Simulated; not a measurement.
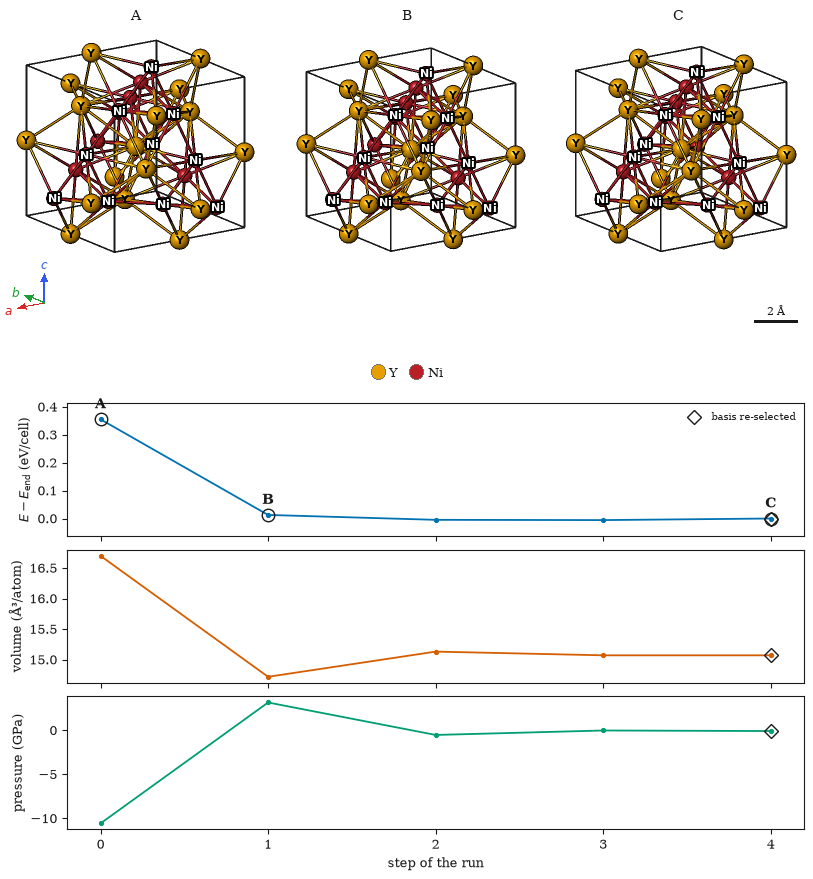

Frames of a relaxation of solid YNi₂ (a generated structure, set up in Fd-3m) (coarse preliminary run), marked on the history of the run. The picture is a ball-and-stick view of the conventional cell (4 times the calculation's cell), seen from a free direction. Lengths and directions refer to the drawn axes.

Case: Pt → Ni on all its sites, cell and atoms relaxed.

Method: DFT r2SCAN, scalar-relativistic, plane waves, PAW. Set-up: plane-wave cutoff 500 eV; k-point mesh 6 × 6 × 6; occupations gaussian; smearing width 0.1 eV; collinear spin; cell and atoms relaxed; force threshold 0.05 eV/Å; at most 60 steps.

Question: What happens along the run?

Answer: The energy falls by 0.355 eV per cell of the calculation in 3 accepted moves (4 points after the start). All forces vanish by symmetry, so only the cell relaxes. The pressure goes from −10.58 to −0.09 GPa. The SCF was repeated once at an unchanged geometry on a basis and grid sized afresh for the cell, which shifted the energy by 5.7 meV per cell of the calculation at most. The atoms keep their places relative to the cell (all moves are under 0.005 Å). Cell: a = b = c 7.373 → 7.125 Å (−3.4 %). Volume −9.7 %. Some distances before and after: Y–Y 3.192 → 3.085 Å, Ni–Y 3.057 → 2.954 Å, Ni–Ni 2.607 → 2.519 Å. The space group stays Fd-3m (No. 227). The program noted that the starting moments weren't kept. From step 0 to 1: volume −11.8 %, energy −0.342 eV per cell of the calculation. From step 1 to 4: volume +2.4 %, energy −12.8 meV per cell of the calculation.

| step | E − E(0), meV/atom | pressure, GPa | volume, Å³/atom | note |
| --- | --- | --- | --- | --- |
| 0 | 0.00 | -10.58 | 16.698 |  |
| 1 | -57.06 | 3.16 | 14.719 |  |
| 2 | -59.98 | -0.53 | 15.131 |  |
| 3 | -60.14 | -0.02 | 15.071 |  |
| 4 | -59.19 | -0.09 | 15.071 | same geometry, new basis |

The r2SCAN cell relaxation behind this (6 atoms in its input) took 3.8 min (wall time) on one thread of Arm Neoverse V2, with a peak memory of 0.79 GiB. Launch command: `dft run input.yaml --threads 1 --pin off --max-ram 2560MiB --backend cpu --events-out ev --progress --plain --runs-dir out`. The host was shared, and the program was a development build.
